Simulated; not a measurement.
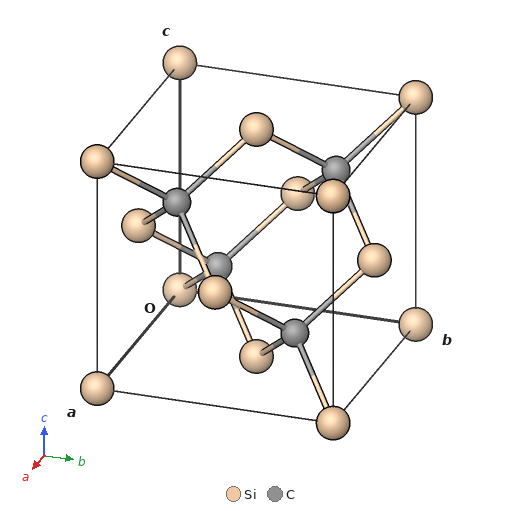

Crystal: SiC, a calculation's input that goes back to an entry of the Crystallography Open Database (an earlier step may have relaxed or displaced it). One unit cell is drawn above. Geometry calculated from the standardised cell; symmetry tolerance 0.002 Å.

```yaml
crystal:
  lattice:
    - [4.34800, 0.00000, 0.00000]
    - [0.00000, 4.34800, 0.00000]
    - [0.00000, 0.00000, 4.34800]
  atoms:
    - { symbol: Si, position: [0.00000, 0.00000, 0.00000] }
    - { symbol: C, position: [0.25000, 0.25000, 0.25000] }
    - { symbol: Si, position: [0.00000, 0.50000, 0.50000] }
    - { symbol: C, position: [0.25000, 0.75000, 0.75000] }
    - { symbol: Si, position: [0.50000, 0.00000, 0.50000] }
    - { symbol: C, position: [0.75000, 0.25000, 0.75000] }
    - { symbol: Si, position: [0.50000, 0.50000, 0.00000] }
    - { symbol: C, position: [0.75000, 0.75000, 0.25000] }
```

**What is its point group?**

-43m (Td), order 24, cubic system: three −4 axes, four threefold axes, six mirror planes.

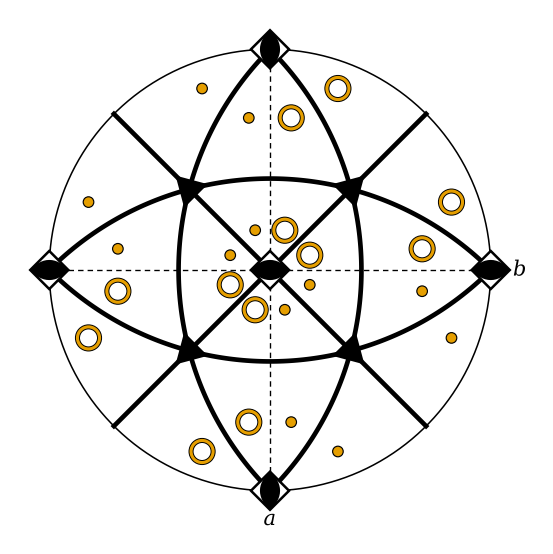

Stereographic projection: filled dots lie in the upper hemisphere, open rings in the lower; heavy lines are mirror planes (a heavy rim: a mirror in the plane of the page); lens, triangle, square and hexagon are 2-, 3-, 4- and 6-fold axes, a lens in an open square is −4, a triangle in an open hexagon −6; thin dashed diameters join the ends of axes that lie in the page; a small open circle marks inversion. The poles are one general form. The c axis points at the viewer.

**What does this class allow?**

Class -43m is not centrosymmetric; not polar, but piezoelectricity is allowed; it is not chiral. Its Laue class is m-3m.

Time and hardware: the PBEsol single point behind this (2 atoms in its input) took 1.8 s of wall time on one thread (processor not recorded). Command: `dft run input.yaml --threads 1 --pin off --max-ram 1228MiB --backend cpu --events-out ev --progress --plain --runs-dir out`. The program was a development build.
